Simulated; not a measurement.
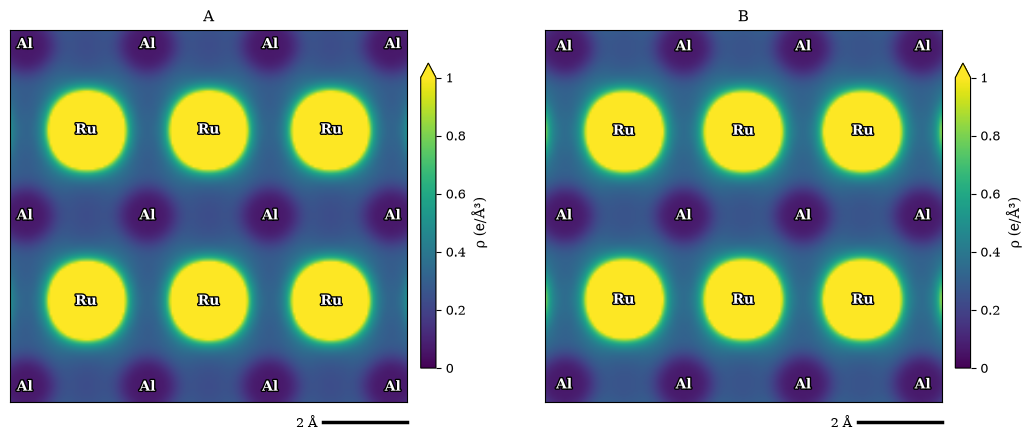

AlRu. The valence charge density (pseudo) of two cells that differ in size and shape, on the (101̄) plane of each (indices in the axes of the calculation cell), at one length scale and on one colour scale; one has 11.5 and the other 12.1 Å³ an atom.

Method: DFT PBEsol, scalar-relativistic, plane waves, PAW.

The density is the valence pseudo-density of a PAW calculation; it isn't the true density close to the nuclei.

Question: Which panel shows the smaller cell, and what does the compression change?

Answer: Panel B is the smaller cell, by 5 % in volume. From the larger cell to the smaller, the shortest Al–Ru contact goes from 2.50 to 2.46 Å, and the density at its midpoint from 0.41 to 0.45 e/Å³; the pressure goes from 23 to 41 GPa.

Of two timed runs behind this (PBEsol single point; inputs of 2 atoms), the shorter took 3.4 s of wall time and the longer 7.7 s, on one thread of Intel Xeon at 2.7 GHz. The hosts were shared, so the times are rough. The program was a development build.
